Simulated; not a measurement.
**Run report: Ni8H2O, geometry relaxation (part 3 of 3)**

Ni8H2O (slab, 11 atoms in the cell); DFT PBE+D3(BJ), scalar-relativistic, plane waves, PAW, spin-polarised; cutoff 420 eV, 7×13×1 k-mesh, Gaussian smearing of 0.1 eV, collinear spins. The structure derives from an entry of the Crystallography Open Database. The input holds or restrains some coordinates.

Geometry of the input (Å; fractional positions):
```
4.9189  0.0000  0.0000
-1.2297  2.1299  0.0000
0.0000  0.0000  25.4044
Ni 0.3333  0.3333  0.3346
Ni 0.8333  0.3333  0.3346
Ni 0.6667  0.6667  0.4136
Ni 0.1667  0.6667  0.4136
Ni 0.0000  0.0000  0.4927
Ni 0.5000  0.0000  0.4927
Ni 0.3333  0.3333  0.5717
Ni 0.8333  0.3333  0.5717
O  0.3333  0.3333  0.6568
H  0.5344  0.4469  0.6717
H  0.2809  0.6284  0.6717
```

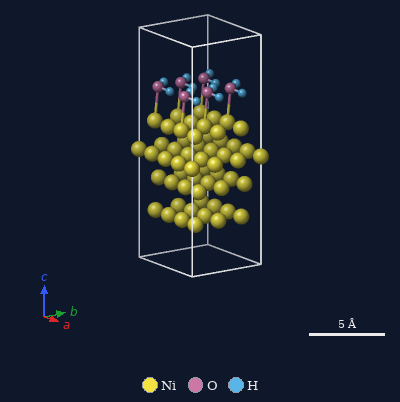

The geometry at step 5 of the log (ball-and-stick view of the 2 × 3 repeat of the cell, with the vacuum cut short, seen slightly off an axis).

Log, continued:
```
relax step   9: F+E_penalty+E_count = -47317.71050793 eV  Δ(F+E_penalty+E_count) = -3.719e-7 eV  max|allowed force component| = 1.915e-2 eV/Å  Δτ_max = 0.0000 Å  (5 SCF iters, accepted)
WARN: The output density's exchange-correlation potential varies sharply where the density is thin. Do not read a vacuum level from v_tot or v_xc, or from such a field of the output density. On a cell that repeats whose density bears no net charge and no dipole along the vacuum's axis use v_es (v_loc + v_h of the components); under efield.dipole_correction with no amplitude use v_es + v_field, which holds any external_charges[].barrier, or the levels of the report's work_function block, which leave it out; under a non-zero efield.amplitude the vacuum is tilted and has no level; on a cell that repeats and bears such a dipole with no correction it is tilted too, and efield.dipole_correction with no amplitude gives each side of its ramp a level where efield: is served; in a cell that repeats whose density bears a net charge (total_charge, or a fill off its count) it is curved and has none; of a slab under crystal.periodic whose density bears no net charge use v_es, which has a level on each side, short of where the two are joined; of another it falls or rises all the way out and has none; of a slab beside external_charges read slab_vacuum_level instead, which it has where they leave it neutral. The grid or the basis barely resolves most such structure, and the values can differ between equally converged runs; as a rule a tighter scf.convergence.dr2_threshold does not remove it. Where the density itself ripples (under the LDA too) a higher basis.ecutwfc lessens it. The files hold the spikes' plane waves up to the density's cutoff. Files: v_tot_of_output_density and the like, and their columns of v_z.tsv (output.write_potential); v_xc_of_output_density and the like, and their columns of v_comp_z.tsv (output.write_potential_components). Measured: with its Gaussian average of σ = 0.25 Å subtracted twice, the exchange-correlation potential is over 0.1 eV at 239 of the grid points where the equally averaged density (valence and model cores) is under 1e-3 e/Å³, and 0.359 eV at the most among them, at an averaged density of 8.7e-4 e/Å³. The input density's (outcome.potential() and, of a run that writes arrays, v_tot and v_xc) is over 0.1 eV, so measured, at 193 points of its own thin density, 0.358 eV at the most. See output.write_potential in the manual, Limitations
SCF converged after 5 iterations
Magnetization: 5.2032 μB (78.6016 up, 73.3984 down)
Absolute magnetization: 6.0369 μB (∫|ρ↑−ρ↓|, with the PAW one-centre terms)
Spin contamination: 0.0813 ħ² per cell (⟨S²⟩ above its minimum at these occupations)
Per-site moments (μB) at R_I (Å): [(0.6984753022620263, 1.0145227069698228), (0.699344963316455, 1.0145227069698228), (0.6884136840767333, 1.013226471476719), (0.708692470956244, 1.0085785526412998), (0.6775408801758039, 1.0026802101223724), (0.7106050716276316, 1.0006855842721365), (0.7189958926137243, 0.988091749699237), (0.6440633245051244, 1.0006855842721365), (0.0031939047198088, 0.40639573360402514), (-0.0002555006767802719, 0.40639573360402514), (-0.00012639223369993616, 0.4135810920458577)]
Free energy (F): -47317.710508 eV
Harris-Foulkes:  -47317.710508 eV  (|F-HF|=7.62e-8)
Internal energy: -47317.645530 eV  (E = F + TS)
E sigma→0 (E₀):  -47317.678019 eV
Entropy (-TS):   -0.064978 eV (-5.907 meV/atom)
Fermi energy:    3.345987 eV
Dipole field:    D = 0.027491 V/Å  (p = 0.040436 e·Å, saw-weighted, corrected)
Work function:   Φ+ = 4.4106 eV   Φ− = 5.1090 eV
Levels:          The Fermi level and band energies are counted from a zero that moves with the ramp; work functions are not
--- Per-component energies (eV) ---
  E_band       = -4456.120557
  E_kinetic    = 2461.261326
  E_local      = -395059.201373  (includes V_loc(G=0)·N_el)
  E_nonlocal   = 5143.448465
  E_hartree    = 194115.460183
  E_xc         = -766.915529
  E_vxc        = -987.665398  (∫ρ·V_xc dr)
  E_paw        = -13202.865687  (= ΣΔE_a)
  E_vpaw       = -4249.003820  (= ΣTr[D̂ρ^β])
  E_aug_tail   = 0.004532  (compensation charges beyond the density's cutoff)
  E_efield     = 0.000556  (sawtooth field / dipole correction)
  E_vefield    = 4.105399  (∫n·V_field dr)
  E_ewald      = 159994.221296
  E_disp       = -3.059301  (pairwise vdW)
  E_smearing   = -0.064978  (= −TS)
  E_closure    = 0.000000  (closes the sum)
  Σ components = -47317.710508   (vs F -47317.710508, Δ=0.00e0)
--- Forces (eV/Å), atoms counted from 1 ---
  atom   1  Ni    -0.00836984    -0.00750707     0.01013358
  atom   2  Ni     0.00041479    -0.00337185     0.00760467
  atom   3  Ni    -0.00393474     0.00422026     0.01888619
  atom   4  Ni     0.01319936     0.01432646    -0.04057611
  atom   5  Ni    -0.00276538    -0.00210891    -0.00139961
  atom   6  Ni     0.00064353    -0.00072175     0.00810379
  atom   7  Ni    -0.00452366    -0.00230645    -0.00394528
  atom   8  Ni    -0.00133329     0.00026493    -0.01027216
  atom   9  O     -0.01914955    -0.01346121     0.01217617
  atom  10  H      0.01422023     0.00589172     0.00262024
  atom  11  H      0.01159532     0.00477244    -0.00341031
  max |Σ_I F_I| component: 7.88e-5 eV/Å
--- Band table (eV; the first three rows and the last of 92) ---
  k-point 0 ↑: bands = ["-100.4392", "-100.4230", "-100.3936", "-100.3904", "-100.1939", "-100.1138", "-100.0880", "-100.0347", "-60.9074", "-60.8986", "-60.8896", "-60.8200", "-60.7824", "-60.7705", "-60.7578", "-60.7333", "-60.7019", "-60.6964", "-60.6841", "-60.6785", "-60.6779", "-60.6542", "-60.5383", "-60.5155", "-60.5007", "-60.4755", "-60.4696", "-60.4627", "-60.4598", "-60.3382", "-60.3187", "-60.2219", "-18.8589", "-5.8735", "-5.4987", "-4.1366", "-2.5544", "-1.8260", "-1.5170", "-1.3819", "-1.3255", "-0.9570", "-0.8138", "-0.7609", "-0.3860", "-0.2903", "0.4931", "0.6580", "0.7119", "0.7428", "0.8614", "0.8628", "0.8644", "0.8671", "0.9911", "1.1152", "1.1236", "1.1285", "1.1614", "1.1691", "1.1802", "1.5732", "1.6425", "2.0028", "2.0145", "2.1586", "2.1722", "2.2638", "2.3393", "2.5108", "2.5541", "2.5579", "2.6907", "2.7099", "2.7276", "2.7397", "2.7839", "2.8056", "2.9298", "2.9416", "3.5344", "3.9261", "5.1742", "5.8273", "5.9204", "6.9197", "7.8846", "8.2790", "8.6453", "9.5210", "9.7486", "10.3286", "10.6514", "11.1483", "12.0134"]
  k-point 1 ↑: bands = ["-100.4376", "-100.4221", "-100.3935", "-100.3901", "-100.1930", "-100.1123", "-100.0880", "-100.0341", "-60.9029", "-60.8943", "-60.8845", "-60.8191", "-60.7847", "-60.7726", "-60.7604", "-60.7395", "-60.7089", "-60.7022", "-60.6913", "-60.6836", "-60.6738", "-60.6489", "-60.5448", "-60.5213", "-60.5001", "-60.4814", "-60.4770", "-60.4707", "-60.4633", "-60.3370", "-60.3187", "-60.2214", "-18.7909", "-5.8424", "-5.3048", "-3.9456", "-2.3861", "-1.6847", "-1.4463", "-1.3230", "-1.2667", "-0.8833", "-0.7898", "-0.7276", "-0.6200", "-0.2499", "0.4451", "0.5640", "0.6063", "0.7678", "0.7866", "0.9005", "0.9241", "0.9378", "0.9581", "1.0030", "1.0632", "1.1042", "1.1895", "1.2148", "1.2545", "1.3343", "1.7372", "1.9403", "1.9566", "2.0598", "2.1371", "2.1847", "2.2015", "2.2663", "2.3418", "2.4242", "2.5471", "2.6046", "2.6269", "2.6647", "2.7161", "2.7673", "2.8215", "3.3491", "4.1247", "4.2397", "4.9763", "5.8940", "6.9062", "7.1139", "8.0811", "8.4852", "8.8353", "9.6796", "9.9392", "10.5348", "10.8263", "11.3173", "12.2312"]
  k-point 2 ↑: bands = ["-100.4334", "-100.4195", "-100.3930", "-100.3890", "-100.1907", "-100.1082", "-100.0880", "-100.0323", "-60.8930", "-60.8817", "-60.8719", "-60.8178", "-60.7924", "-60.7824", "-60.7655", "-60.7526", "-60.7318", "-60.7201", "-60.7096", "-60.6908", "-60.6631", "-60.6353", "-60.5633", "-60.5359", "-60.5100", "-60.4985", "-60.4941", "-60.4848", "-60.4697", "-60.3339", "-60.3185", "-60.2198", "-18.5956", "-5.8041", "-4.7154", "-3.4012", "-2.0322", "-1.7419", "-1.2923", "-1.2246", "-1.0850", "-0.9828", "-0.6648", "-0.6370", "-0.3102", "-0.1073", "0.2612", "0.2973", "0.4109", "0.5757", "0.6216", "0.7652", "0.8604", "0.9284", "0.9463", "1.0286", "1.0745", "1.1612", "1.2021", "1.2133", "1.4246", "1.4796", "1.5096", "1.6052", "1.6926", "1.7813", "1.8287", "1.8929", "2.0516", "2.1693", "2.1961", "2.2806", "2.3793", "2.5393", "2.5564", "2.6834", "2.7241", "2.7375", "2.8016", "4.1186", "4.3868", "4.9769", "5.3355", "6.3307", "7.6685", "8.1364", "8.6790", "9.1047", "9.4078", "10.1857", "10.5254", "11.0686", "11.3499", "11.9205", "12.6822"]
  k-point 45 ↓: bands = ["-99.5501", "-99.5328", "-99.5270", "-99.5171", "-99.2968", "-99.2354", "-99.2299", "-99.2238", "-60.0210", "-60.0097", "-60.0000", "-59.9545", "-59.9303", "-59.9036", "-59.8958", "-59.8935", "-59.8834", "-59.8701", "-59.8668", "-59.8478", "-59.7805", "-59.7366", "-59.6798", "-59.6640", "-59.6583", "-59.6430", "-59.6374", "-59.6229", "-59.6137", "-59.5277", "-59.5193", "-59.5110", "-18.7717", "-5.9552", "-4.3715", "-3.0710", "-2.3139", "-1.7649", "-1.4224", "-1.1548", "-0.7580", "-0.5603", "-0.4576", "0.0167", "0.2843", "0.5801", "0.7855", "0.8762", "0.9955", "1.0310", "1.1921", "1.4103", "1.4748", "1.5406", "1.5898", "1.6488", "1.7726", "1.8151", "1.9170", "1.9375", "1.9721", "2.0262", "2.1872", "2.2562", "2.3421", "2.3737", "2.4443", "2.5378", "2.7296", "2.7750", "2.8236", "2.9338", "3.0307", "3.1286", "3.2028", "3.2621", "3.4186", "3.4448", "3.4885", "3.5434", "3.6239", "4.4496", "4.9529", "6.0940", "6.8933", "8.0976", "8.9011", "9.2210", "9.5517", "10.0374", "10.4601", "11.0672", "11.4990", "11.7357", "11.9772"]
--- Relaxed structure (9 steps of the walk, 9 accepted, 0 SCFs on fresh bases) ---
  F+E_penalty+E_count = -47317.71050793 eV   max|allowed force component| = 1.915e-2 eV/Å
  atoms:
    - { symbol: Ni, position: [0.3333333333, 0.3333333333, 0.3345877742] }
    - { symbol: Ni, position: [0.8333333333000001, 0.3333333333, 0.3345877742] }
    - { symbol: Ni, position: [0.6666666667, 0.6666666667, 0.4136343992] }
    - { symbol: Ni, position: [0.1666666667, 0.6666666667, 0.4136343992] }
    - { symbol: Ni, position: [0.002405669158707587, 0.004318735061443945, 0.49224192055785987] }
    - { symbol: Ni, position: [0.49993062584658965, 0.0018692153496243206, 0.492861881994578] }
    - { symbol: Ni, position: [0.33183446733162136, 0.33530290079435543, 0.573168156188845] }
    - { symbol: Ni, position: [0.8357629796131694, 0.3389963501423728, 0.5699813433939485] }
    - { symbol: O, position: [0.4086278270874239, 0.4246263567879438, 0.6706708539484353] }
    - { symbol: H, position: [0.6179953184838971, 0.6514531077184182, 0.6542830553879866] }
    - { symbol: H, position: [0.3593142499537907, 0.7645720446275597, 0.6789814865344668] }
--- Löwdin populations: 11 sites ---
  site symbol       q [e]    m [muB]
     0     Ni     17.8038     0.6878
     1     Ni     17.8066     0.6917
     2     Ni     17.7654     0.6809
     3     Ni     17.7649     0.6997
     4     Ni     17.7654     0.6683
     5     Ni     17.7570     0.6993
     6     Ni     17.7420     0.7058
     7     Ni     17.8558     0.6384
     8      O      6.6822     0.0085
     9      H      0.6630    -0.0075
    10      H      0.6039    -0.0007
  spilling = 0.011775 (of n_electrons = 152.000000)
```

Trajectory as extended XYZ (Å, eV, eV/Å), 9 frames, from step=1 to step=9:
```
11
Lattice="4.9189 0.0000 0.0000 -1.2297 2.1299 0.0000 0.0000 0.0000 25.4044" Properties=species:S:1:pos:R:3:forces:R:3 step=1 energy=-47317.32399
Ni    1.2297    0.7100    8.5000   -0.0135  -0.0103   0.0064
Ni    3.6892    0.7100    8.5000    0.0076   0.0000   0.0132
Ni    2.4594    1.4200   10.5081    0.0113   0.0043  -0.0241
Ni    0.0000    1.4200   10.5081   -0.0091  -0.0068   0.0259
Ni    0.0000    0.0000   12.5163    0.0128   0.0062   0.0323
Ni    2.4594    0.0000   12.5163   -0.0024   0.0025  -0.0032
Ni    1.2297    0.7100   14.5244   -0.0119   0.0183  -0.0556
Ni    3.6892    0.7100   14.5244    0.0203   0.0145  -0.3942
O     1.2297    0.7100   16.6844    0.1373  -1.2672   0.3943
H     2.0792    0.9519   17.0644    1.0245   0.6340  -0.0602
H     0.6092    1.3385   17.0644   -1.1770   0.6046   0.0649
11
Lattice="4.9189 0.0000 0.0000 -1.2297 2.1299 0.0000 0.0000 0.0000 25.4044" Properties=species:S:1:pos:R:3:forces:R:3 step=2 energy=-47317.50932
Ni    1.2297    0.7100    8.5000   -0.0126  -0.0100   0.0070
Ni    3.6892    0.7100    8.5000    0.0053  -0.0012   0.0129
Ni    2.4594    1.4200   10.5081    0.0066  -0.0027  -0.0176
Ni    0.0000    1.4200   10.5081   -0.0047  -0.0086   0.0124
Ni    0.0014   -0.0022   12.5140    0.0124   0.0097   0.0125
Ni    2.4572   -0.0044   12.5185   -0.0026  -0.0018   0.0171
Ni    1.2272    0.7004   14.5419   -0.0152  -0.0116  -0.0240
Ni    3.6878    0.7035   14.5047    0.0143   0.0083  -0.2044
O     1.2570    0.6688   16.7414    1.1417  -0.1267   0.9252
H     2.1212    1.1260   16.9880   -0.8154  -0.2723  -0.5387
H     0.5523    1.2716   17.0677   -0.3297   0.4168  -0.1994
11
Lattice="4.9189 0.0000 0.0000 -1.2297 2.1299 0.0000 0.0000 0.0000 25.4044" Properties=species:S:1:pos:R:3:forces:R:3 step=3 energy=-47317.57458
Ni    1.2297    0.7100    8.5000   -0.0112  -0.0096   0.0090
Ni    3.6892    0.7100    8.5000    0.0034  -0.0025   0.0111
Ni    2.4594    1.4200   10.5081    0.0000  -0.0125   0.0053
Ni    0.0000    1.4200   10.5081   -0.0002  -0.0114   0.0099
Ni    0.0023   -0.0056   12.5135    0.0095   0.0102  -0.0141
Ni    2.4545   -0.0103   12.5232   -0.0014  -0.0026   0.0220
Ni    1.2234    0.6867   14.5632   -0.0258  -0.0439  -0.0716
Ni    3.6854    0.6941   14.4904    0.0067   0.0010  -0.0446
O     1.2820    0.6483   16.8115    1.2810   0.9722   0.5101
H     2.1250    1.2488   16.8368   -1.4081  -1.0406  -0.2482
H     0.5472    1.2780   17.0591    0.1462   0.1395  -0.1887
11
Lattice="4.9189 0.0000 0.0000 -1.2297 2.1299 0.0000 0.0000 0.0000 25.4044" Properties=species:S:1:pos:R:3:forces:R:3 step=4 energy=-47317.65502
Ni    1.2297    0.7100    8.5000   -0.0147  -0.0125   0.0090
Ni    3.6892    0.7100    8.5000    0.0051  -0.0037   0.0104
Ni    2.4594    1.4200   10.5081   -0.0144  -0.0277   0.0113
Ni    0.0000    1.4200   10.5081   -0.0028  -0.0188  -0.0042
Ni   -0.0038   -0.0137   12.5097    0.0116   0.0022   0.0356
Ni    2.4495   -0.0193   12.5252   -0.0027   0.0085  -0.0494
Ni    1.2070    0.6598   14.5535   -0.0231   0.0320  -0.0372
Ni    3.6721    0.6742   14.4950    0.0607   0.0301  -0.1554
O     1.3597    0.8030   16.8065   -0.2198  -0.0944   0.3844
H     2.1659    1.3625   16.7159   -0.0242  -0.0011  -0.1374
H     0.6205    1.4521   16.9935    0.2242   0.0853  -0.0698
11
Lattice="4.9189 0.0000 0.0000 -1.2297 2.1299 0.0000 0.0000 0.0000 25.4044" Properties=species:S:1:pos:R:3:forces:R:3 step=5 energy=-47317.68920
Ni    1.2297    0.7100    8.5000   -0.0126  -0.0111   0.0105
Ni    3.6892    0.7100    8.5000    0.0029  -0.0045   0.0094
Ni    2.4594    1.4200   10.5081   -0.0119  -0.0160   0.0102
Ni    0.0000    1.4200   10.5081    0.0018  -0.0076  -0.0249
Ni   -0.0001   -0.0056   12.5072    0.0045  -0.0025   0.0028
Ni    2.4501   -0.0116   12.5228   -0.0026   0.0008  -0.0136
Ni    1.2064    0.6728   14.5624   -0.0175   0.0289  -0.0506
Ni    3.6772    0.6873   14.4801    0.0190   0.0095  -0.0424
O     1.3838    0.8272   16.8764    0.2063   0.0729   0.1322
H     2.1871    1.3616   16.6313   -0.2950  -0.1673   0.0136
H     0.6820    1.5106   17.0793    0.1050   0.0968  -0.0470
11
Lattice="4.9189 0.0000 0.0000 -1.2297 2.1299 0.0000 0.0000 0.0000 25.4044" Properties=species:S:1:pos:R:3:forces:R:3 step=6 energy=-47317.70597
Ni    1.2297    0.7100    8.5000   -0.0102  -0.0089   0.0102
Ni    3.6892    0.7100    8.5000    0.0008  -0.0038   0.0085
Ni    2.4594    1.4200   10.5081   -0.0104  -0.0036   0.0128
Ni    0.0000    1.4200   10.5081    0.0067   0.0063  -0.0370
Ni    0.0019    0.0035   12.5054   -0.0021  -0.0017  -0.0105
Ni    2.4520   -0.0019   12.5213   -0.0007  -0.0009  -0.0106
Ni    1.2076    0.6993   14.5587   -0.0036  -0.0019  -0.0223
Ni    3.6822    0.7087   14.4780    0.0017   0.0040  -0.0152
O     1.4315    0.8681   16.9727    0.1241   0.0566  -0.0841
H     2.1989    1.3595   16.5863   -0.0597  -0.0545   0.0546
H     0.7555    1.5882   17.1397   -0.0468   0.0085   0.0936
11
Lattice="4.9189 0.0000 0.0000 -1.2297 2.1299 0.0000 0.0000 0.0000 25.4044" Properties=species:S:1:pos:R:3:forces:R:3 step=7 energy=-47317.70923
Ni    1.2297    0.7100    8.5000   -0.0096  -0.0085   0.0099
Ni    3.6892    0.7100    8.5000    0.0002  -0.0041   0.0076
Ni    2.4594    1.4200   10.5081   -0.0120  -0.0055   0.0158
Ni    0.0000    1.4200   10.5081    0.0076   0.0062  -0.0433
Ni    0.0018    0.0031   12.5042   -0.0005  -0.0014   0.0028
Ni    2.4520   -0.0025   12.5212   -0.0021   0.0005  -0.0117
Ni    1.2082    0.6987   14.5593    0.0020   0.0118   0.0032
Ni    3.6822    0.7084   14.4777    0.0113   0.0083  -0.0067
O     1.4713    0.9017   17.0170    0.0646   0.0873  -0.0697
H     2.2303    1.3887   16.6121   -0.0709  -0.0612   0.0454
H     0.8016    1.6266   17.2018    0.0093  -0.0333   0.0461
11
Lattice="4.9189 0.0000 0.0000 -1.2297 2.1299 0.0000 0.0000 0.0000 25.4044" Properties=species:S:1:pos:R:3:forces:R:3 step=8 energy=-47317.71051
Ni    1.2297    0.7100    8.5000   -0.0084  -0.0075   0.0103
Ni    3.6892    0.7100    8.5000    0.0004  -0.0034   0.0077
Ni    2.4594    1.4200   10.5081   -0.0039   0.0042   0.0190
Ni    0.0000    1.4200   10.5081    0.0132   0.0143  -0.0405
Ni    0.0065    0.0092   12.5051   -0.0028  -0.0021  -0.0015
Ni    2.4568    0.0040   12.5209    0.0006  -0.0007   0.0080
Ni    1.2199    0.7142   14.5610   -0.0045  -0.0023  -0.0040
Ni    3.6942    0.7220   14.4800   -0.0013   0.0003  -0.0103
O     1.4878    0.9044   17.0380   -0.0191  -0.0135   0.0122
H     2.2387    1.3876   16.6217    0.0142   0.0059   0.0026
H     0.8272    1.6285   17.2491    0.0116   0.0048  -0.0034
11
Lattice="4.9189 0.0000 0.0000 -1.2297 2.1299 0.0000 0.0000 0.0000 25.4044" Properties=species:S:1:pos:R:3:forces:R:3 step=9 energy=-47317.71051
Ni    1.2297    0.7100    8.5000   -0.0084  -0.0075   0.0101
Ni    3.6892    0.7100    8.5000    0.0004  -0.0034   0.0076
Ni    2.4594    1.4200   10.5081   -0.0039   0.0042   0.0189
Ni    0.0000    1.4200   10.5081    0.0132   0.0143  -0.0406
Ni    0.0065    0.0092   12.5051   -0.0028  -0.0021  -0.0014
Ni    2.4568    0.0040   12.5209    0.0006  -0.0007   0.0081
Ni    1.2199    0.7142   14.5610   -0.0045  -0.0023  -0.0039
Ni    3.6942    0.7220   14.4800   -0.0013   0.0003  -0.0103
O     1.4878    0.9044   17.0380   -0.0192  -0.0135   0.0122
H     2.2387    1.3876   16.6217    0.0142   0.0059   0.0026
H     0.8272    1.6285   17.2491    0.0116   0.0048  -0.0034
```

Key numbers:

| quantity | value |
| --- | --- |
| outcome | converged under the restraints of the input |
| electrons treated | 152 |
| free energy | −47317.7105 eV |
| work function, top face | 4.41 eV |
| work function, bottom face | 5.11 eV |
| Fermi energy | 3.346 eV |
| gap on the k-point mesh | none (metallic) |
| net moment of the cell | 5.20 μB |
| integrated absolute moment | 6.04 μB |
| final volume | 266.16 Å³ |
| work function (upper face) | 4.41 eV |
| largest force (length of the vector) at the end, held atoms and coordinates included | 0.045 eV/Å |
| hardware | 8 threads of Arm Neoverse N1, 98 GiB of memory available, shared host |
| wall time | 14 min (CPU time 1.8 h) |
| peak memory | 2.5 GiB |

Warnings of the run: the exchange-correlation potential is rough where the density is thin.
